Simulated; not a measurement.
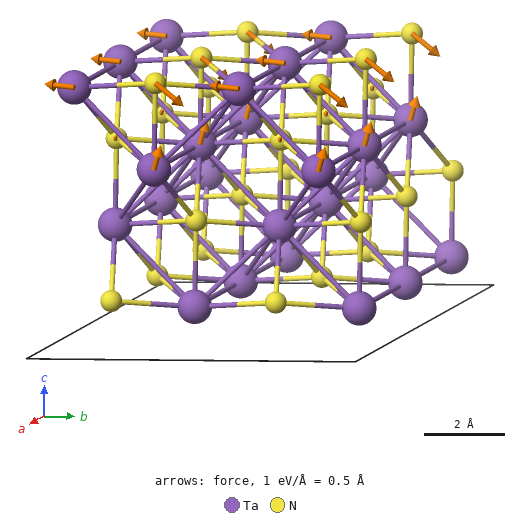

Starting geometry of a slab of composition TaN (cut from the P-6m2 phase) with the computed forces as orange arrows. A ball-and-stick model of the 3 × 2 repeat of the cell, outlined in the plane, without the vacuum, seen slightly off an axis.

Case: clean slab, lower half held. The slab is the (1 0 1) face of TaN. 4 atoms are held fixed.

Level of theory: DFT r2SCAN, scalar-relativistic, plane waves, PAW.

The input:
```yaml
crystal:
  lattice:
    - [2.9361543272, 0.0, 0.0]
    - [-1.4680771636, 3.8453577038, 0.0]
    - [0.0, 0.0, 23.0403695336]
  atoms:
    - { symbol: Ta, position: [0.4321940916, 0.8643881833, 0.3689176941] }
    - { symbol: "N", position: [0.71863291, 0.4372658199, 0.3827158316] }
    - { symbol: Ta, position: [0.1508270016, 0.3016540032, 0.4517065189] }
    - { symbol: "N", position: [0.4372658199, 0.8745316399, 0.4655046563] }
    - { symbol: Ta, position: [0.8694599116, 0.7389198231, 0.5344953437] }
    - { symbol: "N", position: [0.1558987299, 0.3117974598, 0.5482934811] }
    - { symbol: Ta, position: [0.5880928215, 0.1761856431, 0.6172841684] }
    - { symbol: "N", position: [0.8745316399, 0.7490632797, 0.6310823059] }
basis:
  ecutwfc: 500
kpoints:
  mp_grid: { grid: [10, 8, 1] }
hamiltonian:
  xc: r2scan
scf:
  occupations: { method: gaussian, width: 0.1 }
output:
  forces: true
  eigenvalues: true
  write_density: true
  write_potential: true
  elf: true
  volumetric_format: npy
relax:
  adjacent_minimum: "off"
  f_tol: 0.03
  max_steps: 70
  constraints: [{ sites: [0, 1, 2, 3] }]
efield:
  axis: 3
  dipole_correction: true
  ramp_width: 0.04
```

Run as
```bash
dft run input.yaml --threads 2 --pin off --max-ram 5120MiB --backend cpu --events-out ev --progress --plain --runs-dir out
```

What follows when this structure is relaxed?

It isn't relaxed: the largest force vector, on N8, is 1.87 eV/Å. The atoms end up moving mostly along the starting forces (cosine between the two patterns 0.86). The energy falls by 0.233 eV per cell of the calculation in 4 accepted moves (5 points after the start). The largest force component goes from 1.6 to 0.03 eV/Å. The line search rejected the trial step at point 3 of the run, counted from 0. The largest move is that of N8, 0.16 Å at 62° to the normal (−c side). Largest moves by element: N 0.16 Å, Ta 0.06 Å. The cell doesn't change. Near-neighbour distances that change, for instance: Ta7–N8 2.226 → 2.418 Å, Ta7–N8 (another image) 2.226 → 2.074 Å, Ta5–N8 2.226 → 2.140 Å, Ta5–Ta7 2.936 → 2.873 Å. Among the angles between lasting bonds that change: Ta7–N8–Ta7 82.5° → 90.1°, Ta5–N8–Ta7 82.5° → 85.9°, Ta7–N8–Ta7 135.2° → 132.6°. Cost: 5.6 min on 2 threads of Intel(R) Xeon(R) Platinum 8375C CPU @ 2.90GHz (Ice Lake) (shared host), peak memory 1.4 GiB.
